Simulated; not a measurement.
# ScAl: 8 runs along one coordinate

System: ScAl (P4mm, 2 atoms in the cell).
Method: DFT LDA, scalar-relativistic, plane waves, PAW, no spin polarisation.

The 8 runs differ only in the geometry, by a shift of atoms along one path in a fixed cell. The shift s is measured from run 5: Sc1 moves along the Cartesian direction (0.00, 0.00, 1.00). The structure derives from a Materials Project entry.

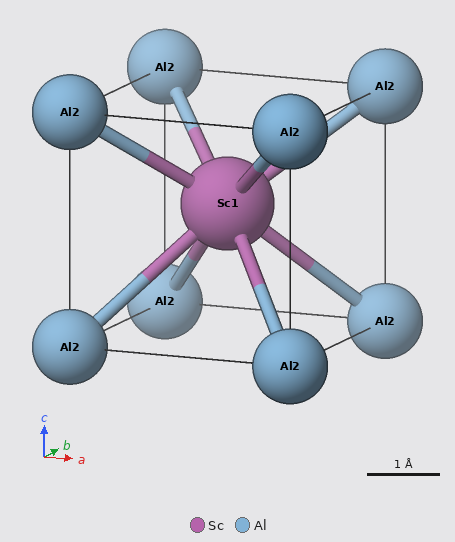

Figure 1. The structure of run 5 (ball-and-stick view of the cell of the calculation, seen slightly off an axis; atoms are numbered from 1 in the order of the input).

## Input of run 5
```yaml
crystal:
  lattice:
    - [3.37034897, 0.0, 0.0]
    - [0.0, 3.37034897, 0.0]
    - [0.0, 0.0, 3.37034897]
  atoms:
    - { symbol: Sc, position: [0.5, 0.5, 0.5556322214] }
    - { symbol: Al, position: [0.0, 0.0, 0.0] }
basis:
  ecutwfc: 420
kpoints:
  mp_grid: { grid: [14, 14, 14] }
hamiltonian:
  xc: lda
scf:
  occupations: { method: fermi_dirac, width: 0.02 }
output:
  forces: true
  stress: true
  eigenvalues: true
```

Command:
```bash
dft run input.yaml --threads 1 --pin off --max-ram 2560MiB --backend cpu --events-out ev --progress --plain --runs-dir out
```

Run 4 differs from it as follows:
```diff
-    - { symbol: Sc, position: [0.5, 0.5, 0.5556322214] }
+    - { symbol: Sc, position: [0.5, 0.5, 0.5370881476] }
```

## Results, with one run withheld

```tsv
run	shift s of Sc1 (Å)	free energy per atom, from the lowest run given (meV)	pressure (GPa)	force along the path (eV/Å)
1	−0.6875	273.76	1.77	2.187
2	−0.4375	65.75	−2.77	1.120
3	−0.1250	0.00	−4.31	−0.281
4	−0.0625	?	?	?
5	0.0000	35.09	−3.48	−0.842
6	0.1250	105.09	−1.88	−1.397
7	0.1875	153.01	−0.83	−1.669
8	0.2500	209.33	0.39	−1.934
```

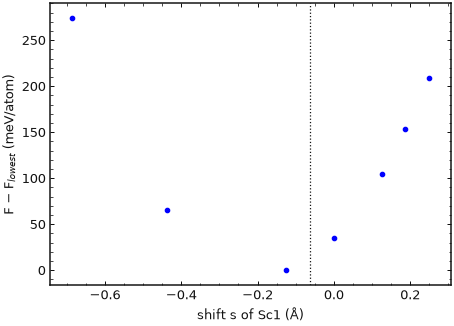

Figure 2. Free energy per atom of the runs given; the dotted line marks run 4.

Fit the runs given and predict run 4.

A cubic polynomial in the coordinate, fitted to the 7 runs given, misses them by at most 0.30 meV per atom. With x = s + 0.0982, it reads F = 4.8225 + 198.74 x + 1115.7 x² + 6.6343 x³ (meV per atom). At run 4 it gives 13.34 meV per atom, and the run itself gives 13.16. The slope of the fit gives a force −dF/ds of −0.557 eV/Å along the path (summed over the atoms that move), and the printed forces give −0.561 eV/Å. The fit has its minimum at s = −0.1873 Å.

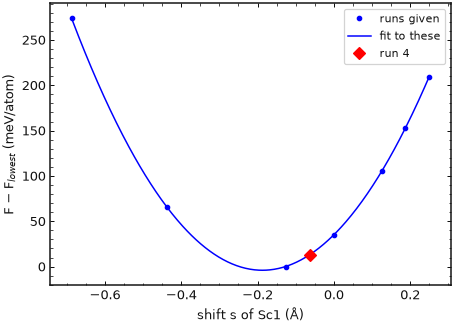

Figure 3. The fit and the withheld run.

## Output, shortened to warnings, some set-up lines, iterations and results (run 4)
```
Basis set: ecut = 420 eV, 739 PW (Γ)
Symmetry: 8 space group operations
k-points: 288 of 2744 (time reversal used)
Initial density: superposition of atomic densities (neutral atoms: chi_scale 0, normalization atom), corrected by the library's trained network
[...]
SCF iter   1: F=—  HF=-2602.807580 eV  |F-HF|=—  |Δ(HF+E_count)|=         —  Δρ=4.03e-3  dr2=7.16e-3  ethr=1.77e-3  ⟨swp⟩=5.2  Hψ=17112  notcnv=0
SCF iter   2: F=—  HF=-2602.806488 eV  |F-HF|=—  |Δ(HF+E_count)|=   1.09e-3  Δρ=2.46e-3  dr2=2.40e-3  ethr=5.12e-5  ⟨swp⟩=1.3  Hψ=5546  notcnv=0
SCF iter   3: F=—  HF=-2602.806106 eV  |F-HF|=—  |Δ(HF+E_count)|=   3.82e-4  Δρ=5.46e-4  dr2=1.89e-4  ethr=1.71e-5  ⟨swp⟩=2.7  Hψ=4960  notcnv=0
SCF iter   4: F=—  HF=-2602.806053 eV  |F-HF|=—  |Δ(HF+E_count)|=   5.24e-5  Δρ=1.51e-4  dr2=7.67e-6  ethr=1.35e-6  ⟨swp⟩=3.0  Hψ=6223  notcnv=0
SCF iter   5: F=—  HF=-2602.806053 eV  |F-HF|=—  |Δ(HF+E_count)|=   6.98e-7  Δρ=1.87e-5  dr2=1.03e-7  ethr=5.48e-8  ⟨swp⟩=2.7  Hψ=4727  notcnv=0
SCF iter   6: F=-2602.806053 eV  HF=-2602.806053 eV  |F-HF|=4.49e-9  |Δ(HF+E_count)|=   2.05e-8  Δρ=3.88e-6  dr2=6.72e-9  ethr=7.14e-10  ⟨swp⟩=4.2  Hψ=12108  notcnv=0
SCF 1 converged in 6 iterations: F = -2602.806053 eV  dr2 = 6.72e-9
SCF converged after 6 iterations
Free energy (F): -2602.806053 eV
Harris-Foulkes:  -2602.806053 eV  (|F-HF|=4.49e-9)
Internal energy: -2602.804782 eV  (E = F + TS)
E sigma→0 (E₀):  -2602.805417 eV
Entropy (-TS):   -0.001271 eV (-0.635 meV/atom)
Fermi energy:    9.361150 eV
--- Per-component energies (eV) ---
  E_band       = -152.384599
  E_kinetic    = 284.560005
  E_local      = -922.404050  (includes V_loc(G=0)·N_el)
  E_nonlocal   = 97.989568
  E_hartree    = 333.689537
  E_xc         = -142.800783
  E_vxc        = -158.297339  (∫ρ·V_xc dr)
  E_paw        = -1353.594964  (= ΣΔE_a)
  E_vpaw       = -121.613861  (= ΣTr[D̂ρ^β])
  E_aug_tail   = 0.000006  (compensation charges beyond the density's cutoff)
  E_ewald      = -900.604740
  E_core_change = 0.360639  (= ΣΔE_core)
  E_smearing   = -0.001271  (= −TS)
  E_closure    = -0.000000  (closes the sum)
  Σ components = -2602.806053   (vs F -2602.806053, Δ=0.00e0)
--- Forces (eV/Å), atoms counted from 1 ---
  atom   1  Sc     0.00000000     0.00000000    -0.56147918
  atom   2  Al    -0.00000000     0.00000000     0.56148013
  max |Σ_I F_I| component: 9.49e-7 eV/Å
--- Stress (GPa, compression-positive) ---
       -3.925501       0.000000      -0.000000
        0.000000      -3.925501       0.000000
        0.000000       0.000000      -4.148557
  P = ⅓ Tr σ = -3.9999 GPa (-39.999 kbar)
```

Cost: 8 timed runs behind this (LDA single point; inputs of 2 atoms) needed 23 to 35 s of wall time each (median 25 s), on one thread of Intel Xeon at 2.5 GHz (Skylake/Cascade Lake). The hosts were shared with other jobs. The program was a development build.
